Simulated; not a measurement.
## Geometry relaxation, with input and output: Sn₈O (part 2 of 2)

Sn₈O (slab, 9 atoms in the cell); DFT PBEsol, scalar-relativistic, plane waves, PAW, no spin polarisation; cutoff 420 eV, 6×5×1 k-mesh, Gaussian smearing of 0.1 eV. The structure derives from an entry of the Crystallography Open Database. The input holds or restrains some coordinates. It belongs to a series of runs on one base structure; here: O over the place (1/6, 0/6) of the surface cell, its height relaxed.

Geometry of the input (Å; fractional positions):
```
4.6256  0.0000  0.0000
0.0000  6.5416  0.0000
0.0000  0.0000  25.9384
Sn 0.5000  0.0000  0.3277
Sn 0.0000  0.2500  0.3277
Sn 0.0000  0.5000  0.4169
Sn 0.5000  0.7500  0.4169
Sn 0.5000  -0.0008  0.5078
Sn 0.0000  0.2508  0.5078
Sn 0.0000  0.5006  0.5966
Sn 0.5000  0.7494  0.5966
O  0.1667  0.5006  0.6699
```

```
WARN: The output density's exchange-correlation potential varies sharply where the density is thin. Do not read a vacuum level from v_tot or v_xc, or from such a field of the output density. On a cell that repeats whose density bears no net charge and no dipole along the vacuum's axis use v_es (v_loc + v_h of the components); under efield.dipole_correction with no amplitude use v_es + v_field, which holds any external_charges[].barrier, or the levels of the report's work_function block, which leave it out; under a non-zero efield.amplitude the vacuum is tilted and has no level; on a cell that repeats and bears such a dipole with no correction it is tilted too, and efield.dipole_correction with no amplitude gives each side of its ramp a level where efield: is served; in a cell that repeats whose density bears a net charge (total_charge, or a fill off its count) it is curved and has none; of a slab under crystal.periodic whose density bears no net charge use v_es, which has a level on each side, short of where the two are joined; of another it falls or rises all the way out and has none; of a slab beside external_charges read slab_vacuum_level instead, which it has where they leave it neutral. The grid or the basis barely resolves most such structure, and the values can differ between equally converged runs; as a rule a tighter scf.convergence.dr2_threshold does not remove it. Where the density itself ripples (under the LDA too) a higher basis.ecutwfc lessens it. The files hold the spikes' plane waves up to the density's cutoff. Files: v_tot_of_output_density and the like, and their columns of v_z.tsv (output.write_potential); v_xc_of_output_density and the like, and their columns of v_comp_z.tsv (output.write_potential_components). Measured: with its Gaussian average of σ = 0.25 Å subtracted twice, the exchange-correlation potential is over 0.1 eV at 541 of the grid points where the equally averaged density (valence and model cores) is under 1e-3 e/Å³, and 0.362 eV at the most among them, at an averaged density of 1.0e-3 e/Å³. The input density's (outcome.potential() and, of a run that writes arrays, v_tot and v_xc) is over 0.1 eV, so measured, at 2071 points of its own thin density, 0.361 eV at the most. See output.write_potential in the manual, Limitations
SCF converged after 5 iterations
Free energy (F): -48153.463160 eV
Harris-Foulkes:  -48153.463160 eV  (|F-HF|=3.29e-7)
Internal energy: -48153.424893 eV  (E = F + TS)
E sigma→0 (E₀):  -48153.444027 eV
Entropy (-TS):   -0.038267 eV (-4.252 meV/atom)
Fermi energy:    -0.944260 eV
Dipole field:    D = -0.083281 V/Å  (p = -0.361221 e·Å, saw-weighted, corrected)
Work function:   Φ+ = 6.5991 eV   Φ− = 4.4389 eV
Levels:          The Fermi level and band energies are counted from a zero that moves with the ramp; work functions are not
--- Per-component energies (eV) ---
  E_band       = -1978.761790
  E_kinetic    = 1666.397718
  E_local      = -80732.572069  (includes V_loc(G=0)·N_el)
  E_nonlocal   = -194.502351
  E_hartree    = 40512.742008
  E_xc         = -3099.970241
  E_vxc        = -859.780779  (∫ρ·V_xc dr)
  E_paw        = -32675.056332  (= ΣΔE_a)
  E_vpaw       = -2877.109675  (= ΣTr[D̂ρ^β])
  E_aug_tail   = 0.002312  (compensation charges beyond the density's cutoff)
  E_efield     = 0.015041  (sawtooth field / dipole correction)
  E_vefield    = -6.682391  (∫n·V_field dr)
  E_ewald      = 26367.205014
  E_core_change = 2.314006  (= ΣΔE_core)
  E_smearing   = -0.038267  (= −TS)
  E_closure    = -0.000000  (closes the sum)
  Σ components = -48153.463160   (vs F -48153.463160, Δ=0.00e0)
--- Forces (eV/Å), atoms counted from 1 ---
  atom   1  Sn     0.02650752     0.10668454     0.03544487
  atom   2  Sn    -0.01751835    -0.08678096    -0.08061253
  atom   3  Sn    -0.03451712    -0.13180022     0.07229755
  atom   4  Sn     0.02144868     0.09953471     0.05250222
  atom   5  Sn    -0.12976410     0.13675977    -0.08476609
  atom   6  Sn     0.06113820    -0.15385210    -0.24833675
  atom   7  Sn    -0.51851029     0.13995449    -0.14616200
  atom   8  Sn    -0.09627063    -0.24717556     0.40683423
  atom   9  O      0.68749017     0.13670750    -0.00718390
  max |Σ_I F_I| component: 3.22e-5 eV/Å
--- Band table (eV; the first three rows and the last of 16) ---
  k-point 0: bands = ["-22.4532", "-22.4103", "-22.3962", "-22.3766", "-22.3691", "-22.3543", "-22.3475", "-22.3185", "-22.2953", "-22.2843", "-22.2723", "-22.2479", "-22.2439", "-22.2351", "-22.2107", "-22.1912", "-22.1692", "-22.1622", "-22.1384", "-22.1197", "-22.0870", "-22.0734", "-22.0646", "-22.0541", "-22.0320", "-22.0286", "-22.0190", "-21.9945", "-21.9802", "-21.9776", "-21.9692", "-21.9457", "-21.9152", "-21.9061", "-21.8685", "-21.8619", "-21.8606", "-21.8342", "-21.8239", "-21.7604", "-17.1457", "-10.8596", "-9.9973", "-8.8875", "-8.2894", "-7.7693", "-6.6903", "-5.0243", "-3.7680", "-3.6218", "-3.3759", "-3.0974", "-2.6772", "-2.5313", "-2.0598", "-1.9269", "-1.5435", "-1.1069", "-0.9394", "-0.1477", "-0.1196", "0.3053", "0.4871", "0.9852", "1.1314", "1.4997", "1.7981", "2.0305", "2.5720", "2.9049", "3.1263"]
  k-point 1: bands = ["-22.4494", "-22.4072", "-22.3935", "-22.3772", "-22.3718", "-22.3566", "-22.3479", "-22.3236", "-22.2905", "-22.2836", "-22.2705", "-22.2513", "-22.2485", "-22.2350", "-22.2221", "-22.1916", "-22.1780", "-22.1598", "-22.1320", "-22.1072", "-22.0842", "-22.0707", "-22.0652", "-22.0564", "-22.0333", "-22.0292", "-22.0187", "-21.9946", "-21.9798", "-21.9736", "-21.9646", "-21.9448", "-21.9161", "-21.9069", "-21.8705", "-21.8636", "-21.8602", "-21.8366", "-21.8251", "-21.7615", "-17.1456", "-10.7405", "-9.9172", "-9.0656", "-8.9284", "-6.9704", "-6.6563", "-5.3508", "-3.9371", "-3.5312", "-3.1988", "-2.9733", "-2.5870", "-2.4806", "-2.1555", "-1.8521", "-1.3949", "-1.2082", "-0.8899", "-0.4486", "-0.2637", "0.3700", "0.5942", "0.7102", "1.0322", "1.3756", "2.0828", "2.3022", "2.7030", "2.8392", "3.0633"]
  k-point 2: bands = ["-22.4418", "-22.4021", "-22.3874", "-22.3846", "-22.3701", "-22.3633", "-22.3473", "-22.3320", "-22.2882", "-22.2716", "-22.2692", "-22.2599", "-22.2484", "-22.2423", "-22.2338", "-22.2061", "-22.1871", "-22.1493", "-22.1122", "-22.0928", "-22.0848", "-22.0788", "-22.0731", "-22.0446", "-22.0343", "-22.0243", "-22.0214", "-22.0006", "-21.9774", "-21.9705", "-21.9554", "-21.9396", "-21.9178", "-21.9095", "-21.8734", "-21.8688", "-21.8572", "-21.8415", "-21.8269", "-21.7631", "-17.1454", "-10.3905", "-9.8733", "-9.5920", "-9.2556", "-6.4719", "-6.1797", "-5.6385", "-4.7571", "-3.2735", "-3.0163", "-2.6088", "-2.4033", "-2.2813", "-1.8978", "-1.8192", "-1.6438", "-1.2891", "-1.1121", "-0.7128", "-0.5455", "0.2959", "0.6239", "0.7331", "1.0643", "1.4569", "2.1375", "2.4075", "2.8917", "3.0201", "3.2329"]
  k-point 15: bands = ["-22.4448", "-22.4159", "-22.4113", "-22.4016", "-22.3704", "-22.3612", "-22.3322", "-22.3094", "-22.2850", "-22.2612", "-22.2530", "-22.2376", "-22.2263", "-22.2098", "-22.2031", "-22.1785", "-22.1640", "-22.1493", "-22.1334", "-22.1231", "-22.1190", "-22.1020", "-22.0940", "-22.0771", "-22.0475", "-22.0255", "-22.0080", "-22.0010", "-21.9805", "-21.9737", "-21.9621", "-21.9547", "-21.9285", "-21.9143", "-21.8708", "-21.8701", "-21.8665", "-21.8059", "-21.7900", "-21.7730", "-17.1141", "-9.3101", "-9.2697", "-8.4733", "-8.3557", "-7.4233", "-7.2513", "-6.9564", "-6.8751", "-3.7109", "-3.5858", "-3.5168", "-3.3020", "-2.9336", "-2.6552", "-2.5777", "-1.8234", "-1.4442", "-1.2197", "-1.0054", "-0.4974", "0.6071", "1.2080", "1.7149", "1.9208", "2.2938", "2.6625", "2.8731", "3.4116", "3.6376", "3.6932"]
--- Relaxed structure (3 steps of the walk, 3 accepted, 0 SCFs on fresh bases) ---
  F+E_penalty+E_count = -48153.46316030 eV   max|allowed force component| = 7.184e-3 eV/Å
  atoms:
    - { symbol: Sn, position: [0.5, 0.0, 0.32769984369999994] }
    - { symbol: Sn, position: [0.0, 0.25, 0.32769984369999994] }
    - { symbol: Sn, position: [0.0, 0.5, 0.41686466599999994] }
    - { symbol: Sn, position: [0.5, 0.75, 0.41686466599999994] }
    - { symbol: Sn, position: [0.5, -0.0008212281, 0.5077593929999998] }
    - { symbol: Sn, position: [0.0, 0.2508212281, 0.5077593929999998] }
    - { symbol: Sn, position: [0.0, 0.5006201598, 0.5966396218999999] }
    - { symbol: Sn, position: [0.5, 0.7493798402, 0.5966396218999999] }
    - { symbol: O, position: [0.1666666667, 0.5006201598, 0.6632402787584392] }
```

Trajectory as extended XYZ (Å, eV, eV/Å), 3 frames, from step=1 to step=3
```
9
Lattice="4.6256 0.0000 0.0000 0.0000 6.5416 0.0000 0.0000 0.0000 25.9384" Properties=species:S:1:pos:R:3:forces:R:3 step=1 energy=-48153.20729
Sn    2.3128    0.0000    8.5000    0.0243   0.0962   0.0100
Sn    0.0000    1.6354    8.5000   -0.0152  -0.0906  -0.0651
Sn    0.0000    3.2708   10.8128   -0.0278  -0.1306   0.0741
Sn    2.3128    4.9062   10.8128    0.0153   0.1071   0.0685
Sn    2.3128   -0.0054   13.1705   -0.1165   0.1418  -0.0668
Sn    0.0000    1.6408   13.1705    0.0553  -0.1702  -0.2276
Sn    0.0000    3.2748   15.4759    0.5666   0.2218   2.2948
Sn    2.3128    4.9021   15.4759   -0.1819  -0.3850   0.5046
O     0.7709    3.2748   17.3759   -0.3203   0.2096  -2.5928
9
Lattice="4.6256 0.0000 0.0000 0.0000 6.5416 0.0000 0.0000 0.0000 25.9384" Properties=species:S:1:pos:R:3:forces:R:3 step=2 energy=-48153.46303
Sn    2.3128    0.0000    8.5000    0.0265   0.1071   0.0363
Sn    0.0000    1.6354    8.5000   -0.0175  -0.0864  -0.0813
Sn    0.0000    3.2708   10.8128   -0.0346  -0.1320   0.0722
Sn    2.3128    4.9062   10.8128    0.0216   0.0992   0.0522
Sn    2.3128   -0.0054   13.1705   -0.1298   0.1368  -0.0853
Sn    0.0000    1.6408   13.1705    0.0613  -0.1536  -0.2491
Sn    0.0000    3.2748   15.4759   -0.5532   0.1379  -0.2182
Sn    2.3128    4.9021   15.4759   -0.0933  -0.2429   0.4041
O     0.7709    3.2748   17.1999    0.7188   0.1340   0.0681
9
Lattice="4.6256 0.0000 0.0000 0.0000 6.5416 0.0000 0.0000 0.0000 25.9384" Properties=species:S:1:pos:R:3:forces:R:3 step=3 energy=-48153.46316
Sn    2.3128    0.0000    8.5000    0.0265   0.1067   0.0354
Sn    0.0000    1.6354    8.5000   -0.0175  -0.0868  -0.0806
Sn    0.0000    3.2708   10.8128   -0.0345  -0.1318   0.0723
Sn    2.3128    4.9062   10.8128    0.0214   0.0995   0.0525
Sn    2.3128   -0.0054   13.1705   -0.1298   0.1368  -0.0848
Sn    0.0000    1.6408   13.1705    0.0611  -0.1539  -0.2483
Sn    0.0000    3.2748   15.4759   -0.5185   0.1400  -0.1462
Sn    2.3128    4.9021   15.4759   -0.0963  -0.2472   0.4068
O     0.7709    3.2748   17.2034    0.6875   0.1367  -0.0072
```

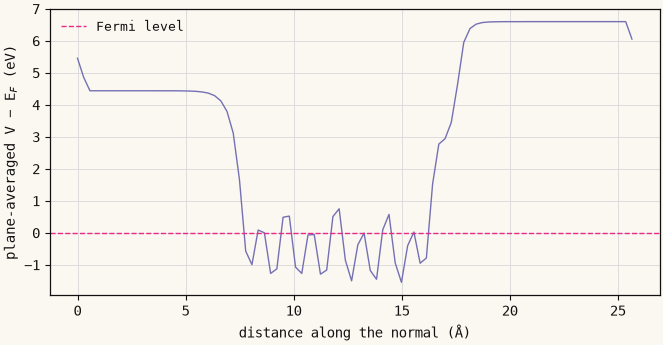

Plane average of the electrostatic potential energy of an electron across the cell, from the Fermi level. The vacuum level lies 6.60 eV above the Fermi level on the upper side and 4.44 eV on the lower.

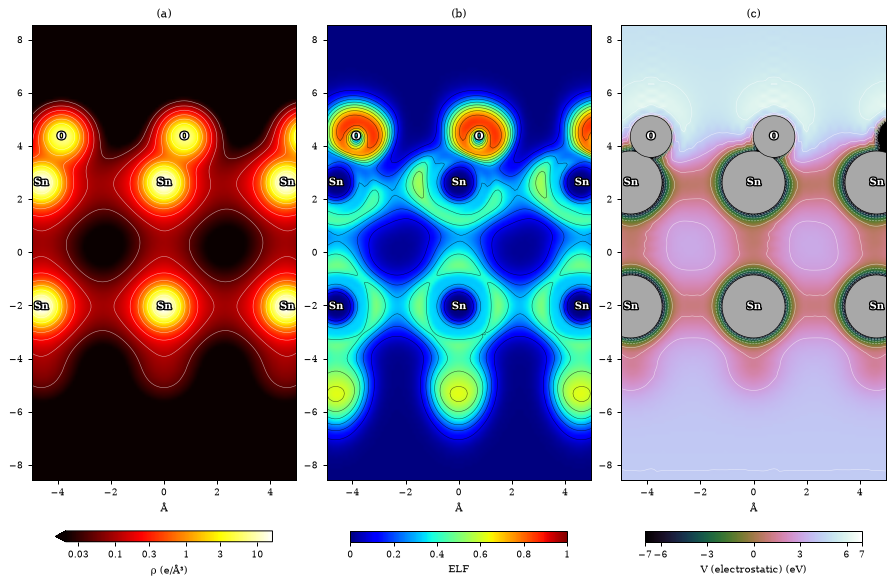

(a) valence pseudo-density; (b) electron localisation function; (c) electrostatic potential energy of an electron on the (010) plane of the calculation cell, a cut from vacuum to vacuum. Grey discs, where drawn, cover atomic cores. Atoms in the plane: Sn and O. Sn–O (1.89 Å): ρ at the midpoint is about 0.99 e/Å³; the ELF is about 0.30 at the midpoint; no shared pair; the contact is polar. The density dies away to nearly zero in the vacuum. The plotted fields are those of the smooth pseudo-waves, so they aren't physical inside the PAW spheres.

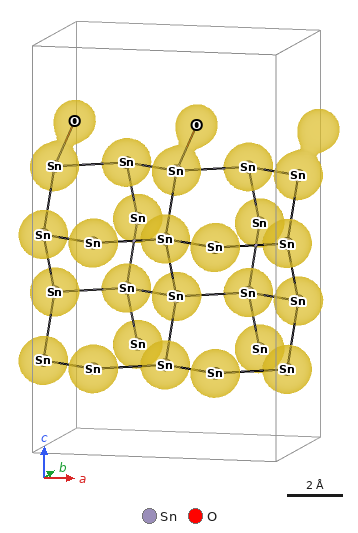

Isosurface of the valence electron density at 0.8 e/Å³ (yellow), seen slightly off an axis. Sticks mark near contacts. At this value the density breaks into separate islands; it holds about 70 % of the electrons treated as valence (semicore included). It is pinched off along the Sn–Sn (2.83 Å) and Sn–Sn (2.87 Å) contacts. On the grid the lowest density along these lines, outside the cores, is 0.98 e/Å³ (Sn–O, 1.89 Å), 0.33 e/Å³ (Sn–Sn, 2.83 Å) and 0.33 e/Å³ (Sn–Sn, 2.87 Å).

Summary

```csv
quantity,value
outcome,converged under the restraints of the input
electrons treated,118
free energy,−48153.4632 eV
"work function, top face",6.60 eV
"work function, bottom face",4.44 eV
Fermi energy,−0.944 eV
gap on the k-point mesh,none (metallic)
final volume,784.86 Å³
work function (upper face),6.60 eV
"largest force (length of the vector) at the end, held atoms and coordinates included",0.701 eV/Å
wall time,3.3 min (CPU time 6.4 min)
peak memory,1.5 GiB
```

Remarks

The program warns: the exchange-correlation potential is rough where the density is thin.

Hardware used: 2 threads of Intel Xeon Platinum 8259CL (Skylake/Cascade Lake). The host was shared, and the program was a development build.
